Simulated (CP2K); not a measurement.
## Energy of Cu along an even scaling of the cell

System: Cu (1 atom in the cell).
Method: Kohn-Sham DFT of a periodic cell, PBE, GTH-PBE with UZH-TZVP basis, no spin polarisation (CP2K 2026.2).

The 6 runs differ only in the geometry, by an even scaling of the cell at fixed fractional positions. The structure derives from a Materials Project entry.

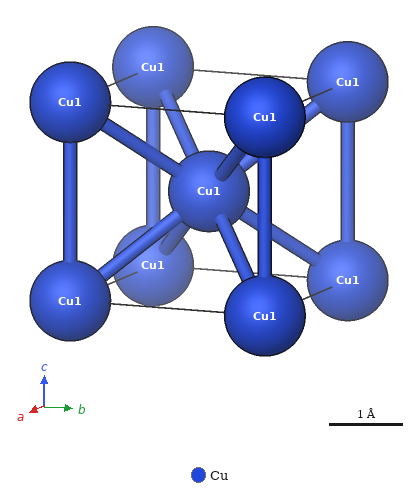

Figure 1. The structure of run 4 (ball-and-stick view of the cell 2 times as large as that of the calculation, set on its symmetry axes, seen slightly off an axis; atoms are numbered from 1 in the order of the input).

**Input of run 4**
```
&GLOBAL
  PROJECT cu_eos
  RUN_TYPE ENERGY_FORCE
  PRINT_LEVEL LOW
&END GLOBAL
&FORCE_EVAL
  METHOD QS
  STRESS_TENSOR ANALYTICAL
  &DFT
    BASIS_SET_FILE_NAME BASIS_MOLOPT_UZH
    POTENTIAL_FILE_NAME POTENTIAL_UZH
    WFN_RESTART_FILE_NAME previous-RESTART.kp
    &MGRID
      CUTOFF 450
      REL_CUTOFF 60
      NGRIDS 5
    &END MGRID
    &QS
      METHOD GPW
      EPS_DEFAULT 1.0E-10
    &END QS
    &KPOINTS
      SCHEME MONKHORST-PACK 13 13 13
      GAMMA_CENTERED T
      SYMMETRY T
      SYMMETRY_BACKEND SPGLIB
    &END KPOINTS
    &SCF
      SCF_GUESS RESTART
      EPS_SCF 1.0E-6
      MAX_SCF 100
      ADDED_MOS 11
      CHOLESKY OFF
      EPS_EIGVAL 1.0E-7
      &DIAGONALIZATION ON
        ALGORITHM STANDARD
      &END DIAGONALIZATION
      &MIXING ON
        METHOD BROYDEN_MIXING
        ALPHA 0.4
        BETA 1.5
        NBUFFER 8
      &END MIXING
      &SMEAR ON
        METHOD FERMI_DIRAC
        ELECTRONIC_TEMPERATURE 580.23
      &END SMEAR
    &END SCF
    &XC
      &XC_FUNCTIONAL PBE
      &END XC_FUNCTIONAL
    &END XC
    &PRINT
      &KPOINTS ON
      &END KPOINTS
      &MULLIKEN ON
      &END MULLIKEN
      &MO ON
        ENERGIES T
        OCCUPATION_NUMBERS T
        &EACH
          QS_SCF 0
        &END EACH
        ADD_LAST NUMERIC
      &END MO
    &END PRINT
  &END DFT
  &SUBSYS
    &CELL
      ABC 2.4773770791 2.4773770790 2.4773770791
      ALPHA_BETA_GAMMA 108.2180955396 108.2180955421 112.0076348853
      PERIODIC XYZ
    &END CELL
    &COORD
      SCALED
      Cu  0.0000000000 0.0000000000 0.0000000000
    &END COORD
    &KIND Cu
      BASIS_SET TZVP-MOLOPT-PBE-GTH-q11
      POTENTIAL GTH-PBE-q11
    &END KIND
    &PRINT
      &ATOMIC_COORDINATES ON
      &END ATOMIC_COORDINATES
      &CELL ON
      &END CELL
      &SYMMETRY ON
      &END SYMMETRY
    &END PRINT
  &END SUBSYS
  &PRINT
    &FORCES ON
    &END FORCES
    &STRESS_TENSOR ON
    &END STRESS_TENSOR
  &END PRINT
&END FORCE_EVAL
```

Command:
```bash
OMP_NUM_THREADS=1 cp2k.psmp -i cu_eos.inp -o cu_eos.out
```

Run 3 has the same physical settings and fractional positions; its lattice vectors (Å) are:
```
   2.444560    0.000000    0.000000
  -0.916050    2.266435    0.000000
  -0.764255   -1.133217    2.026723
```

**Results, with one run withheld**

| run | volume per atom (Å³) | free energy per atom, from the lowest run given (meV) | pressure (GPa) |
| --- | --- | --- | --- |
| 1 | 10.771 | 83.89 | 22.41 |
| 2 | 11.000 | 55.44 | 17.46 |
| 3 | 11.229 | ? | ? |
| 4 | 11.687 | 7.38 | 5.61 |
| 5 | 11.916 | 1.64 | 2.48 |
| 6 | 12.146 | 0.00 | 0.04 |

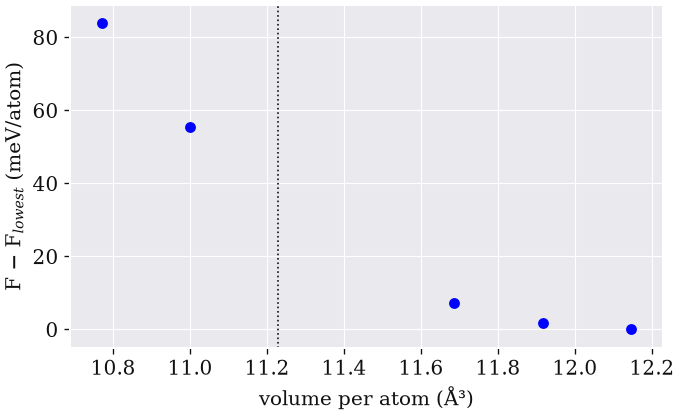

Figure 2. Free energy per atom of the runs given; the dotted line marks run 3.

Fit the runs given and predict run 3.

A cubic polynomial in V^(−2/3) (the Birch–Murnaghan form), fitted to the 5 runs given, misses them by at most 0.03 meV per atom. With x = V^(−2/3) − 0.19647 Å⁻², it reads F = 16.503 + 4771.4 x + 3.5224e+05 x² + 1.0765e+06 x³ (meV per atom). At run 3 it gives 33.68 meV per atom, and the run itself gives 33.67. The slope of the fit gives a pressure −dF/dV of 13.05 GPa there, and the run prints 13.05 GPa. The fit has its minimum at 12.125 Å³ per atom, where V d²F/dV² gives 139 GPa. Cell shape and fractional positions are held, so this is the stiffness under even scaling; the relaxed bulk modulus wasn't computed.

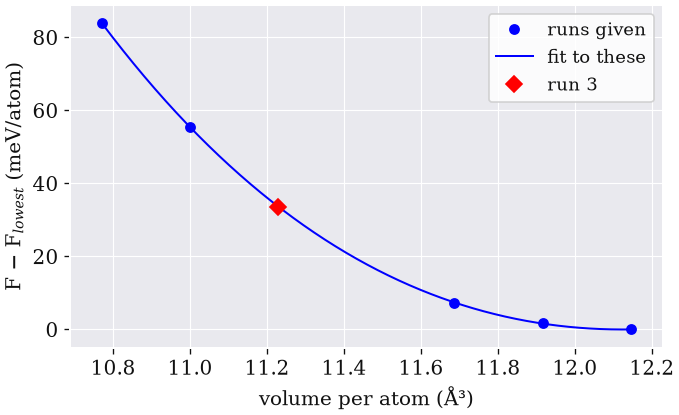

Figure 3. The fit and the withheld run.

**Some lines of the output (run 3)**
```
[...]
 CELL| Volume [angstrom^3]:                                            11.228932
 CELL_REF| Volume [angstrom^3]:                                        11.228932
                        Smear method:                                FERMI_DIRAC
  Step     Update method      Time    Convergence         Total energy    Change
  Fermi energy:                                                 0.25783767069029
  Total energy:                                               -47.79090894085606
  Total energy (extrapolated to T->0):                        -47.79086379887952
 MO| E(Fermi):            0.257838 a.u.          7.016120 eV
```

Cost: 6 timed runs behind this (PBE single point) took 3.1 to 3.6 min of wall time each (median 3.4 min), on one thread of Arm Neoverse V2. The hosts were shared with other jobs.
